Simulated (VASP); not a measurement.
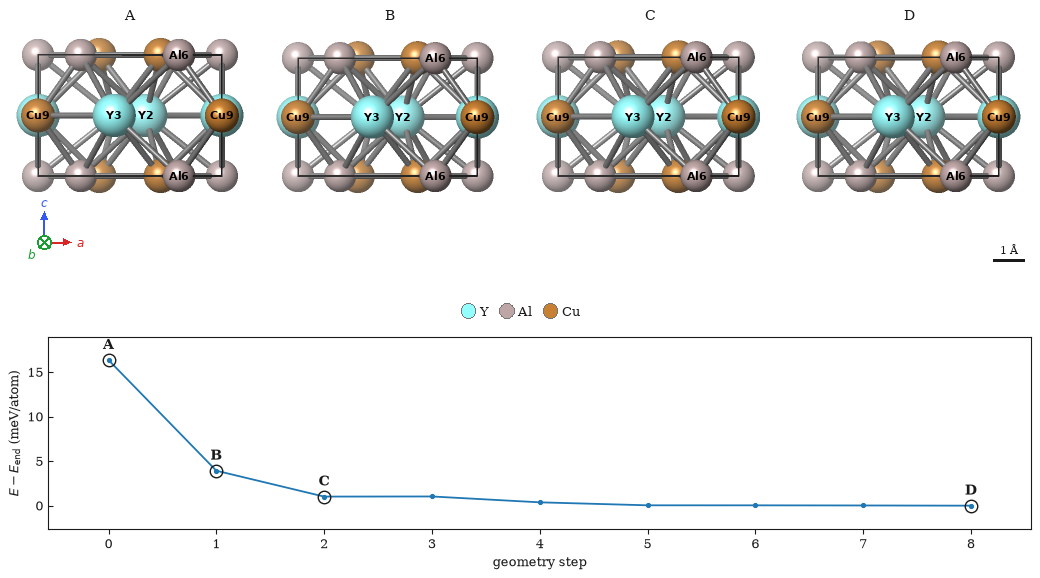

Frames of a relaxation of crystalline YAlCu (set up in P-62m), marked on the history of the run. The picture is a ball-and-stick view of the cell of the calculation, seen along the b axis.

The run lets cell and atoms move.

The calculation used VASP, Kohn-Sham DFT of a periodic cell, LDA, VASP PAW LDA potentials, recommended.

Input
```
SYSTEM = YAlCu
ALGO     = Normal         ! electronic algorithm
EDIFF    = 1E-6           ! SCF threshold, eV
EDIFFG   = -0.01          ! ionic threshold
ENCUT    = 600            ! plane-wave cutoff, eV
IBRION   = 2              ! ionic algorithm
ISIF     = 3              ! what is computed and relaxed
ISMEAR   = 1              ! smearing method
KPAR     = 4            
LASPH    = .True.         ! aspherical terms in the spheres
LCHARG   = .False.        ! write CHGCAR
LREAL    = .False.        ! projectors in reciprocal space
LWAVE    = .False.        ! write WAVECAR
NELM     = 80             ! most SCF steps
NSW      = 90             ! ionic steps
PREC     = Accurate       ! precision mode
SIGMA    = 0.1            ! smearing width, eV
```

Command:
```bash
cat potpaw_LDA.64/Y_sv/POTCAR potpaw_LDA.64/Al/POTCAR potpaw_LDA.64/Cu/POTCAR > POTCAR
mpirun -np 4 vasp_std > vasp.out
```

What happens along the run?

Answer. Over 8 geometry steps the energy falls by 16.3 meV per atom. Largest force component: 0.16 eV/Å at the start, 0.0035 eV/Å at the end. Pressure: −4.45 GPa at the start and −0.01 GPa at the end. The largest moves relative to the cell, 0.029 Å, are those of Al atoms. Largest moves by element: Al 0.029 Å, Y 0.010 Å. Cu stays in place. The volume changes by −5.3 %, with a = b 7.020 → 6.902 Å (−1.7 %), c 4.004 → 3.922 Å (−2.1 %). Some distances before and after: Al–Y 3.187 → 3.098 Å, Y–Y 3.662 → 3.595 Å, Al–Cu 2.762 → 2.696 Å, Cu–Y 2.912 → 2.856 Å. The space group stays P-62m (No. 189). From step 0 to 1: volume −7.4 %, energy −12.4 meV per atom. From step 1 to 2: volume +2.3 %, energy −2.9 meV per atom. From step 2 to 8: Al atoms move most (0.02 Å), energy −1.0 meV per atom.

The LDA cell relaxation behind this (9 atoms in its input) took 8.9 min (wall time) on 4 MPI ranks of AMD EPYC 9R14 (Zen 4). The host was shared, so the time is rough.
